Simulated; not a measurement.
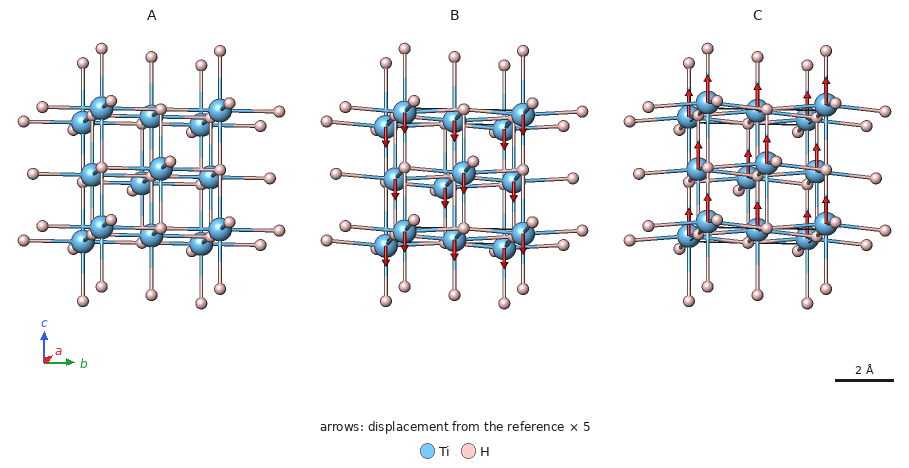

Energy scan for a crystal of TiH (Fm-3m), in which the whole Ti sublattice is shifted rigidly, towards the nearest copy of atom 2 (H) at 2.090 Å, all else fixed. Style: ball-and-stick. Shown: the conventional cell (4 times the calculation's cell), along the a axis, with a slight tilt. Red arrows: displacements from the reference. Lengths and directions refer to the drawn axes.

All numbers below come from an electronic-structure code, DFT LDA, scalar-relativistic, plane waves, PAW. Set-up: plane-wave cutoff 420 eV; k-point mesh 20 × 20 × 20; occupations gaussian; smearing width 0.15 eV; no spin polarisation. Energies (free energies at the smearing named) are counted from the cell as listed in its source, which wasn't relaxed.

**Order these geometries by energy, lowest first.**

Lowest first: A (the displacement 0.00 Å, 0.0 meV/cell), B (the displacement 0.15 Å, 32.8 meV/cell), C (the displacement −0.20 Å, 61.0 meV/cell). Over the whole scan: of the computed points the lowest is at the displacement 0.00 Å, 0.0 meV/cell. A fit over the points gives a curvature at zero of about 3 eV/Å² per cell. At the highest point the shortest interatomic distance is 1.89 Å, against 2.09 Å in the reference. The distortion takes the space group from Fm-3m to I4mm.

Timing: 5 of the runs behind this (LDA single point; inputs of 2 atoms) needed 3.7 to 14 s of wall time each (median 14 s), on one thread (processor not recorded). Launch command: `dft run input.yaml --threads 1 --pin off --max-ram 1228MiB --backend cpu --events-out ev --progress --plain --runs-dir out`. The program was a development build.
